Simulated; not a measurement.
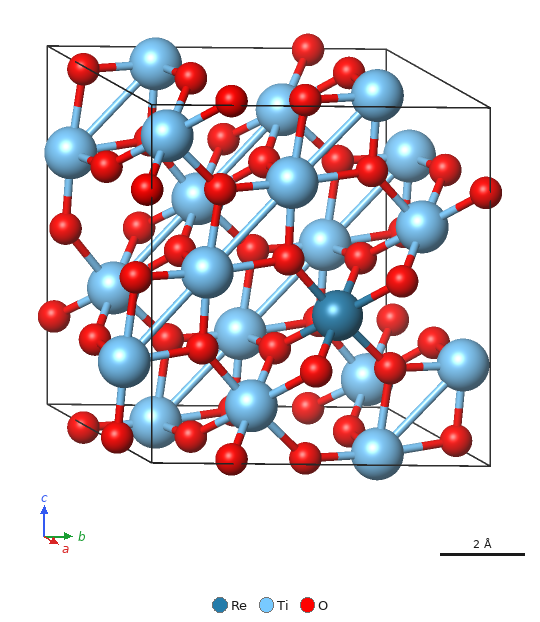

**Figure 1.** The input geometry (ball-and-stick view of the cell of the calculation, seen slightly off an axis). An atom can appear more than once, as a periodic image.

**Single-point calculation of Ti₁₅ReO₃₂ (part 1 of 2)**

The run: single-point calculation of Ti₁₅ReO₃₂ (defect cell, 48 atoms in the cell). Method and program: DFT PBE, scalar-relativistic, plane waves, PAW, spin-polarised.

The structure derives from a Materials Project entry.

**Input file**
```yaml
crystal:
  lattice:
    - [0.0, 0.0, 6.574804]
    - [5.94632, -6.574738, 0.0]
    - [5.94632, 6.574738, 0.0]
  atoms:
    - { symbol: Re, position: [0.7504231819, 0.6257444407, 0.3762056639], spin: 1.1 }
    - { symbol: Ti, position: [0.2502075306, 0.6161247241, 0.8686188347], spin: 0.01 }
    - { symbol: Ti, position: [0.2503991339, 0.1180896513, 0.3666383573], spin: 0.01 }
    - { symbol: Ti, position: [0.7500474076, 0.1227322283, 0.8732779523], spin: 0.01 }
    - { symbol: Ti, position: [0.2503581856, 0.867464438, 0.1177395065], spin: 0.01 }
    - { symbol: Ti, position: [0.7500329831, 0.875421228, 0.6258767931], spin: 0.07 }
    - { symbol: Ti, position: [0.7497667492, 0.3713601304, 0.1219721614], spin: 0.04 }
    - { symbol: Ti, position: [0.2503390664, 0.3672326976, 0.6179616791], spin: 0.01 }
    - { symbol: Ti, position: [0.7503456211, -0.0040665353, 0.2416434346], spin: 0.07 }
    - { symbol: Ti, position: [0.2498705072, -0.0077495577, 0.7427247832] }
    - { symbol: Ti, position: [0.2500331092, 0.4924488435, 0.2429461277], spin: 0.08 }
    - { symbol: Ti, position: [0.750194458, 0.4912114332, 0.7464225502], spin: 0.07 }
    - { symbol: Ti, position: [0.2496332383, 0.2424842797, -0.0070191799], spin: 0.01 }
    - { symbol: Ti, position: [0.7503479297, 0.2408567501, 0.4937034123], spin: 0.03 }
    - { symbol: Ti, position: [0.750331454, 0.7431434093, -0.0086627393], spin: 0.03 }
    - { symbol: Ti, position: [0.2501951738, 0.7426284986, 0.4931320022], spin: 0.06 }
    - { symbol: O, position: [0.0543225406, 1.0031496513, 0.2538195657] }
    - { symbol: O, position: [0.555567295, 1.0035988719, 0.7540316353] }
    - { symbol: O, position: [0.5522776407, 0.501410794, 0.2517980915], spin: 0.06 }
    - { symbol: O, position: [0.0543173984, 0.503358032, 0.7535675732] }
    - { symbol: O, position: [0.7503771904, 0.030234207, 0.4772710167] }
    - { symbol: O, position: [0.2501864994, 0.0295043877, 0.9761263395] }
    - { symbol: O, position: [0.2503682047, 0.529889273, 0.4756527696] }
    - { symbol: O, position: [0.750397894, 0.5306931272, 0.9767322944] }
    - { symbol: O, position: [0.0537364487, 0.7530414236, 0.0046704151] }
    - { symbol: O, position: [0.5519653721, 0.7549151735, 0.5053933077], spin: 0.04 }
    - { symbol: O, position: [0.5556969558, 0.252705754, 0.0031324103] }
    - { symbol: O, position: [0.0537440079, 0.2542177102, 0.5035568455] }
    - { symbol: O, position: [0.7503429116, 0.2262911517, 0.2811329348] }
    - { symbol: O, position: [0.2502454971, 0.2256842954, 0.7799830287] }
    - { symbol: O, position: [0.2502908897, 0.7252020135, 0.2803893556] }
    - { symbol: O, position: [0.7503810786, 0.7268470407, 0.780724396] }
    - { symbol: O, position: [0.2503605131, 0.2780727138, 0.2245153262] }
    - { symbol: O, position: [0.7503683305, 0.2796253509, 0.7256553079] }
    - { symbol: O, position: [0.7505248462, 0.7813811042, 0.2305797617], spin: 0.01 }
    - { symbol: O, position: [0.2503018695, 0.7805049658, 0.7271254997] }
    - { symbol: O, position: [0.2503188298, 0.4740684694, 0.0285403373] }
    - { symbol: O, position: [0.7503059595, 0.4800925197, 0.5318137809], spin: 0.01 }
    - { symbol: O, position: [0.7503788246, 0.9752211887, 0.0300391341] }
    - { symbol: O, position: [0.2503499712, 0.9766514695, 0.5309464881] }
    - { symbol: O, position: [0.9486607341, 0.7549659037, 0.5054582242], spin: 0.04 }
    - { symbol: O, position: [0.447054368, 0.7531316052, 1.004723748] }
    - { symbol: O, position: [0.44703396, 0.2541791971, 0.5035281126] }
    - { symbol: O, position: [0.944921613, 0.2527005531, 1.003195697] }
    - { symbol: O, position: [0.9485412805, 0.5013904474, 0.2518587131], spin: 0.06 }
    - { symbol: O, position: [0.4464327334, 0.5033479583, 0.7536217564] }
    - { symbol: O, position: [0.4464661867, 0.0031279013, 0.2537705335] }
    - { symbol: O, position: [0.9450153394, 0.003653712, 0.7540588489] }
magnetization:
  spin_polarized: true
basis:
  ecutwfc: 420
  fft_grid_basis: typed
kpoints:
  mp_grid: { grid: [2, 2, 2] }
hamiltonian:
  xc: pbe
  pseudopotentials: { kind: paw }
scf:
  occupations: { method: gaussian, width: 0.05 }
  n_extra_bands: 18
output:
  forces: true
  stress: false
  eigenvalues: true
  bader: false
  write_density: false
  volumetric_format: npy
  populations: true
  band_densities: [{ e_range: [-0.68, -0.07] }, { e_range: [0.07, 0.68] }]
  dos:
    e_range: [-30, 8]
    de: 0.02
    method: { smearing: { sigma: 0.03, scheme: gaussian } }
    projected: { site_lists: { O: [O], Re: [Re], Ti: [Ti] } }
checkpoint:
  read: start.run
  write: ck
  compress: false
  write_wavefunctions: false
  write_every: 100000
```

Launch command:
```bash
dft run input.yaml --threads 4 --pin off --max-ram 10240MiB --backend cpu --events-out ev --progress --plain --runs-dir out
```

**What the program printed**
```
Warning: the band count 212 (scf.n_extra_bands) hosts the net moment |M| = 1.8300 μB (N_el = 387) but caps the reachable moment at 2·n_bands − N_el = 37.0000 μB, below the 243 bands that the automatic rule leaves for it — a moment growing past the seed, or the majority channel's smearing tail, pins there with fewer empty majority states than that count leaves; raise or omit scf.n_extra_bands unless the cap is intended
Warning: checkpoint.read: spin seed differs: saved 8e4a0c422b3e…, current 709f1f99086c…; the loaded state replaces the seed-built initial guess (but the starting_ns of a DFT+U solve that opens without the state's occupation matrices), so the run may converge into the producing seed's basin, or, where the symmetry group that follows from this deck's starting moments and starting_ns does not hold the saved magnetisation, lose that magnetisation at its first build. Where atoms have moved since the state was saved, this difference can also decide whether moments are moved with them. A self-consistent run of this deck without the state starts from its starting moments and, under a DFT+U term, its starting_ns
scf.n_extra_bands = 18 over 194 filled bands (N_el = 387.0): the run solves 212 bands
Engine: dft, x86_64-unknown-linux-gnu
Pseudopotentials: kind: paw
Pseudopotential: Re, paw, valence charge 15, recommended cutoff 420 eV (normal), Re.paw
Pseudopotential: Ti, paw, valence charge 12, recommended cutoff 420 eV (normal), Ti.paw
Pseudopotential: O, paw, valence charge 6, recommended cutoff 420 eV (normal), O.paw
Functional definition: PBE
  parameter kappa = 0.804
  parameter beta = 0.06672455060314922
  exchange = pbe_x(kappa = kappa, mu = beta*pi^2/3)
  correlation = pbe_c(beta = beta)
Crystal: 48 atoms, lattice volume = 514.090 Å³
Basis set: ecut = 420 eV, 10071 PW (Γ), exchange–correlation on 90×120×120 points (8 copies of the dense FFT grid, shifted against one another)
Bands: 212, of which v1, the nominal top of the filled ones, is band 194 counted from 1 (193 counted from 0)
Symmetry: 1 space group operations
Space group: P1 (ITA 1), of the structure as read, at distance tolerance 8.0e-5 Å
Magnetic group: BNS 1.1 (UNI 1), of the structure as read, at distance tolerance 8.0e-5 Å
k-points: 8
Non-local potential: Re, projectors of the file, l = 0: 3, l = 1: 2, l = 2: 2, l = 3: 1
Non-local potential: Ti, projectors of the file, l = 0: 3, l = 1: 2, l = 2: 3, l = 3: 1
Non-local potential: O, projectors of the file, l = 0: 2, l = 1: 2, l = 2: 1
PAW form: soft (Blöchl's): semilocal exchange-correlation on the pseudo side does not see the compensation charge
PAW one-centre angular grid: Re, 590 points (default); XC on 64 Gauss nodes
PAW one-centre angular grid: Ti, 590 points (default); XC on 64 Gauss nodes
PAW one-centre angular grid: O, 110 points (default); XC on 64 Gauss nodes
Initial density: read from a saved state, or passed on in memory by an earlier SCF of this step, an earlier step, the calling program or the single point that the run made first
Stability of the state it starts from, as read at its close in the collinear treatment: not read negative (Ritz values of 1 − χ₀K, real part plus size of imaginary part, from 1.0 to 1.0, by its mixing steps under no symmetry); its run was given moments
Starting moments: Σ|m| = 1.83 μB on 21 of 48 sites; this step starts from the density that it was given
Initial wavefunctions: pseudopotential atomic-orbital guess
Functional: x = pbe(κ = 0.804, μ = 0.2195149727645171), c = pbe(β = 0.06672455060314922)
iter 1 solved again at ethr=4.39e-8 eV; its pass at ethr=3.10e-3 eV (dr2=1.70e-4 eV) is discarded
SCF iter   1: F=—  HF=-66581.453237 eV  |F-HF|=—  |Δ(HF+E_count)|=         —  Δρ=1.43e-6 (↑1.43e-6 ↓1.05e-6)  dr2=3.22e-8  dr2_m=1.33e-9  M=2.996 μB ∫|m|=3.164 μB  β_m=0.30  ethr=4.39e-8  ⟨swp⟩=4.4  Hψ=22803  notcnv=0
preconditioner: auto → Resta (q_TF=auto, 2.602 Å⁻¹)  ε∞=9.9  [insulator: Δε(μ)=0.158 eV  Ē_g=8.859 eV  σ=0.050 eV  W_gap=0.97  n_scr=156 (ndim 8)  ℏωp=26.4 eV  f_vac=0.025  D(μ)=0.27/eV (n_scr^D=0)  ε∞_Penn≈9.9]
spin=Collinear: Resta preconditioning applied to the charge; magnetization (m = ρ↑ − ρ↓) channel mixes plain (no charge-response kernel on spin).
SCF iter   2: F=—  HF=-66581.452807 eV  |F-HF|=—  |Δ(HF+E_count)|=   4.30e-4  Δρ=6.74e-7 (↑6.61e-7 ↓6.74e-7)  dr2=9.93e-9  dr2_m=1.98e-10  M=2.996 μB ∫|m|=3.164 μB  β_m=0.40  ethr=8.32e-12  ⟨swp⟩=6.3  Hψ=12157  notcnv=0
SCF iter   3: F=-66581.452807 eV  HF=-66581.452807 eV  |F-HF|=1.02e-9  |Δ(HF+E_count)|=   2.24e-9  Δρ=5.08e-7 (↑5.08e-7 ↓4.15e-7)  dr2=4.90e-9  dr2_m=1.50e-10  M=2.996 μB ∫|m|=3.164 μB  ethr=2.57e-12  ⟨swp⟩=1.1  Hψ=8137  notcnv=0
SCF 1 converged in 3 iterations: F = -66581.452807 eV  dr2 = 4.90e-9
  greatest PAW one-centre occupation: 1.000 electrons in one spin orbital (limit 2), on the Re atom at site 0 (counted from 0), in its partial waves of l = 1
NSCF: frozen V_eff on 8 k-points
SCF converged after 3 iterations
Magnetization: 2.9964 μB (194.9982 up, 192.0018 down)
Absolute magnetization: 3.1727 μB (∫|ρ↑−ρ↓|, with the PAW one-centre terms)
Spin contamination: 0.0120 ħ² per cell (⟨S²⟩ above its minimum at these occupations)
Per-site moments (μB) at R_I (Å): [(1.1010919393026275, 0.8129231096069511), (0.013117999558094751, 0.7710734822933102), (0.013120445975854385, 0.7713134570472244), (0.013705984728776762, 0.7874590108986272), (0.005877283613361026, 0.7717324296896296), (0.06695819280746268, 0.7987348207625873), (0.04471738746804238, 0.7851011149130912), (0.005881428012349388, 0.7716701025961341), (0.06984586505392934, 0.7698993519488234), (0.004456602735032596, 0.7706842167323056), (0.07777016931714605, 0.7800617577020407), (0.06968269475668722, 0.7698327662191758), (0.005844378859982285, 0.775076167782766), (0.02884498281713122, 0.7665145227692172), (0.028833235161820688, 0.766490455668417), (0.05663969960110344, 0.7741529530876743), (0.0003039951536858804, 0.7713134570472244), (-0.00016113648138713587, 0.7874590108986272), (0.05792252484064692, 0.8130464606929975), (0.0002972055386409314, 0.7710734822933102), (0.0011064480392042188, 0.7665145227692172), (-0.00035268164004798275, 0.775076167782766), (-0.0037791549483453105, 0.7741529530876743), (-0.0012438494014412511, 0.7733597555097578), (0.00031401762249116667, 0.7718478002292375), (0.03675585199751564, 0.7987348207625873), (0.001335845257984013, 0.7851011149130912), (0.00031063980404477285, 0.7716701025961341), (-0.0012333303006987345, 0.7738027790092356), (-0.0003497818206182132, 0.7751459723460123), (-0.0037709844061582583, 0.7741688278362228), (0.0011016446620401616, 0.766490455668417), (0.00228551244392548, 0.7800617577020407), (-0.0014138170532180065, 0.7698327662191758), (0.012478946652468943, 0.7815528339083394), (-0.0008858620011990153, 0.7706842167323056), (0.0022802252098782726, 0.7801723441538598), (0.012574083406075555, 0.7817489173186054), (-0.0014107423068061623, 0.7698993519488234), (-0.0008823362281867775, 0.7708041397185676), (0.03691644296412514, 0.7995476709566278), (0.000307881788806161, 0.7717324296896296), (0.00031452584742558447, 0.7719762983694877), (0.001488909969711068, 0.7869714962260481), (0.0577631726546508, 0.8129231096069511), (0.0003153079211631252, 0.7716201744906165), (0.000305596346180807, 0.7714208332364518), (-0.00011230734239417194, 0.7881965648066979)]
Free energy (F): -66581.452807 eV
Harris-Foulkes:  -66581.452807 eV  (|F-HF|=1.02e-9)
Internal energy: -66581.452470 eV  (E = F + TS)
E sigma→0 (E₀):  -66581.452639 eV
Entropy (-TS):   -0.000337 eV (-0.007 meV/atom)
Fermi energy:    10.730296 eV
--- Per-component energies (eV) ---
  E_band       = -3262.210525
  E_kinetic    = 10224.950645
  E_local      = -25421.927078  (includes V_loc(G=0)·N_el)
  E_nonlocal   = 1622.521275
  E_hartree    = 9628.829220
  E_xc         = -4239.877935
  E_vxc        = -5162.959941  (∫ρ·V_xc dr)
  E_paw        = -29389.882830  (= ΣΔE_a)
  E_vpaw       = -3782.529780  (= ΣTr[D̂ρ^β])
  E_aug_tail   = 0.080232  (compensation charges beyond the density's cutoff)
  E_ewald      = -29006.145997
  E_smearing   = -0.000337  (= −TS)
  E_closure    = -0.000000  (closes the sum)
  Σ components = -66581.452807   (vs F -66581.452807, Δ=0.00e0)
--- Forces (eV/Å), atoms counted from 1 ---
  atom   1  Re     0.00805307     0.00116180     0.00096343
  atom   2  Ti     0.00174757     0.00379782     0.00203657
  atom   3  Ti     0.00206169    -0.00559924    -0.00096212
  atom   4  Ti     0.00591501    -0.00270063    -0.00013358
  atom   5  Ti    -0.00009070     0.00863899    -0.00000798
  atom   6  Ti    -0.00470029     0.00070814     0.00180754
  atom   7  Ti    -0.00529449    -0.00405450     0.00057056
  atom   8  Ti     0.00193834    -0.00881578     0.00169313
  atom   9  Ti     0.00444996     0.00469729     0.00362146
  atom  10  Ti    -0.01228798     0.00066388     0.00443657
  atom  11  Ti     0.00683044    -0.00055218     0.00325620
  atom  12  Ti     0.00165416    -0.00393300     0.00143977
  atom  13  Ti     0.00633040     0.00002990     0.00053562
  atom  14  Ti    -0.00308049    -0.00192665     0.00031640
  atom  15  Ti    -0.00422031     0.00192052    -0.00073593
  atom  16  Ti    -0.01041870     0.00029700     0.00220175
  atom  17  O      0.00092735    -0.00013642    -0.00158322
  atom  18  O      0.00108326     0.00074018     0.00225492
  atom  19  O      0.00182623     0.00089158    -0.00647168
  atom  20  O     -0.00065256    -0.00004225    -0.00314460
  atom  21  O      0.00210756    -0.00203949    -0.00111447
  atom  22  O      0.00288473    -0.00881783     0.00316269
  atom  23  O     -0.00310756     0.00776753    -0.00046853
  atom  24  O     -0.00220685     0.00554973    -0.00182646
  atom  25  O     -0.00137042    -0.00207746     0.00165536
  atom  26  O     -0.00073077    -0.00092673     0.01418356
  atom  27  O      0.00068101     0.00114812    -0.00857778
  atom  28  O     -0.00458624     0.00051763    -0.00254509
  atom  29  O      0.00054815    -0.00074755    -0.00014941
  atom  30  O      0.00221186     0.00791772     0.00175428
  atom  31  O     -0.00315581    -0.00866619     0.00076659
  atom  32  O      0.00047941    -0.00028498    -0.00152276
  atom  33  O     -0.00098339     0.00904115     0.00022978
  atom  34  O     -0.00415269     0.00375983    -0.00119430
  atom  35  O      0.00514724    -0.00205956    -0.00404591
  atom  36  O      0.00024367    -0.01115010    -0.00037105
  atom  37  O     -0.00154403    -0.00821368    -0.00017010
  atom  38  O      0.00576111     0.00135358     0.00161053
  atom  39  O     -0.00201395    -0.00166349    -0.00061393
  atom  40  O     -0.00007578     0.01124147    -0.00130404
  atom  41  O     -0.00133152     0.00053377    -0.01369942
  atom  42  O     -0.00374690    -0.00063242    -0.00138746
  atom  43  O      0.00025905     0.00172258    -0.00148794
  atom  44  O      0.00069211    -0.00110781     0.00750238
  atom  45  O      0.00664995     0.00060326     0.00027841
  atom  46  O      0.00067209    -0.00073291    -0.00000700
  atom  47  O      0.00072046     0.00147970     0.00020789
  atom  48  O     -0.00204340     0.00071878    -0.00296774
  max |Σ_I F_I| component: 8.10e-5 eV/Å
--- Band table (eV; the first three rows and the last of 16) ---
```

Time and hardware: a run of the calculation behind this (48 atoms in its input, 3 SCF iterations) took 3.3 min on 4 threads of Arm Neoverse V1, with a peak memory of 3.4 GiB. The machine was shared, and the program was a development build.
